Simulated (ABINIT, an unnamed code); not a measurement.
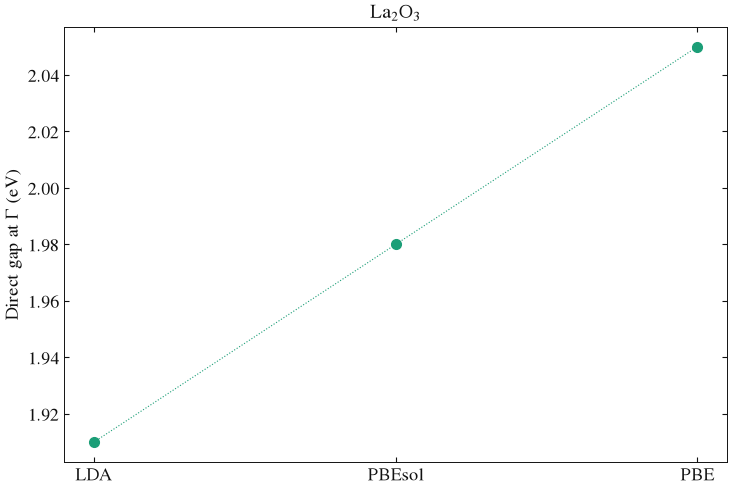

Direct gap at Γ, by several methods on one cell of La₂O₃, space group P-62m, 5 atoms in the cell; a = 6.267 Å, c = 3.300 Å (hexagonal axes). All runs are without spin-orbit coupling and carry no moments. The smallest gap is indirect or lies off these points.

```csv
method,program,Γ (eV)
LDA,unnamed-code LAPW,1.91
PBEsol,unnamed-code LAPW,1.98
PBE,unnamed-code LAPW,2.05
```

### One method is left out: r2SCAN. Predict its row. It was run as: r2SCAN, JTH PAW PBE v2.0, 4×4×7 k mesh, 762 eV cutoff, Fermi-Dirac smearing of 0.05 eV (ABINIT).

A meta-GGA of this kind opens the gap over the LDA and GGA values shown, the highest of which is 2.05 eV (PBE) at Γ. r2SCAN gives 2.37 eV at Γ, which is +0.32 eV from PBE at Γ.

### How do the methods rank at Γ?

From low to high: LDA 1.91, PBEsol 1.98, PBE 2.05, r2SCAN 2.37 eV.

Settings. LDA: all-electron LAPW, 5×5×8 k mesh, Fermi-Dirac smearing of 0.05 eV (unnamed code). PBEsol: all-electron LAPW, 5×5×8 k mesh, Fermi-Dirac smearing of 0.05 eV (unnamed code). PBE: all-electron LAPW, 5×5×8 k mesh, Fermi-Dirac smearing of 0.05 eV (unnamed code).

The runs come from different programs and meshes, which adds differences of its own. Spin-orbit coupling is left out, which matters for La. Semilocal functionals put the empty 4f levels of La too low. LDA, GGA and most meta-GGA functionals understate gaps. The usual form of La2O3 is the A type (P-3m1). r2SCAN: the PAW data sets were made with another functional. Over all k points computed the smallest gap is 1.38 eV in LDA, 1.46 eV in PBEsol, 1.53 eV in PBE (mesh alone) and 1.83 eV in r2SCAN, and a mesh with an odd division can miss a smaller one.

Wall-clock times with 5 atoms in the input: PBE single point in the unnamed code, 17 s on 4 threads; LDA band structure in the unnamed code, 25 s on 4 threads; PBEsol band structure in the unnamed code, 28 s on 4 threads. They ran on Arm Neoverse V2 or Intel Xeon Platinum 8375C (Ice Lake). The times give a sense of scale, and aren't a controlled comparison. The hosts were shared, and the unnamed code was a development build.
